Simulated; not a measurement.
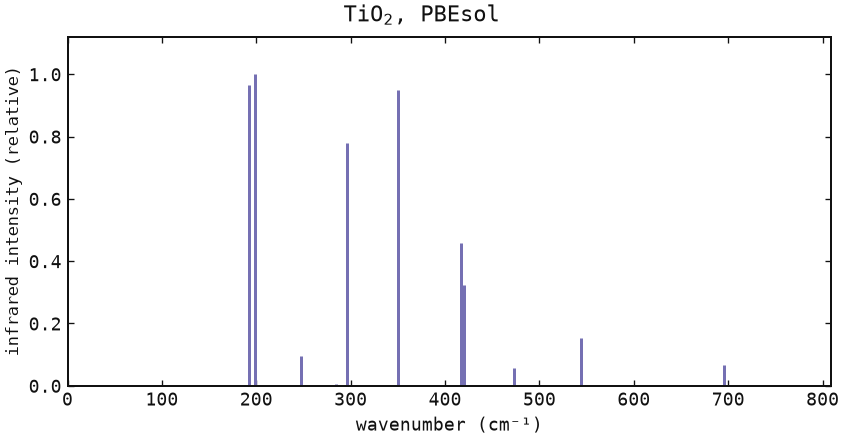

Plotted: infrared spectrum of the zone-centre phonons for TiO₂, space group Pbcn (No. 60). The spectrum is scaled to its strongest line. These are zero-field (TO) frequencies; inactive modes don't show.

The given structure:
```
CELL_PARAMETERS angstrom
4.53750 0.00000 0.00000
0.00000 5.49529 0.00000
0.00000 0.00000 4.87898
ATOMIC_POSITIONS crystal
Ti 0.50000 0.67512 0.75000
Ti 0.00000 0.82488 0.25000
Ti 0.50000 0.32488 0.25000
Ti 0.00000 0.17512 0.75000
O 0.72845 0.61821 0.08119
O 0.22845 0.88179 0.91881
O 0.77155 0.88179 0.58119
O 0.27155 0.61821 0.41881
O 0.72845 0.38179 0.58119
O 0.22845 0.11821 0.41881
O 0.77155 0.11821 0.08119
O 0.27155 0.38179 0.91881
```

How it was computed, with an electronic-structure code: perturbation theory at the zone centre of a relaxed insulator, optical modes (intensities summed over a level), dielectric tensors and Born charges, a negative frequency is imaginary, spin-unpolarised plane waves. Level: PBEsol.

periodic directions 3; potentials PAW; wave cutoff 420 eV; k mesh 4×4×4.

Question: Which are the strongest infrared lines?

Answer: The strongest infrared line is at 198.4 cm⁻¹, followed by 191.9 (97 % of it), 350.0 (95 % of it) and 295.8 (78 % of it).

Caveats: empty bands loosely converged; response not fully shown to be converged on the k mesh; reference bands not vouched for.

The PBEsol phonon run behind this needed 34 s of wall time on one NVIDIA H100 GPU, with 2 threads of AMD EPYC 7R13 (Zen 3). The host was shared, so the time is rough. The program was a development build.
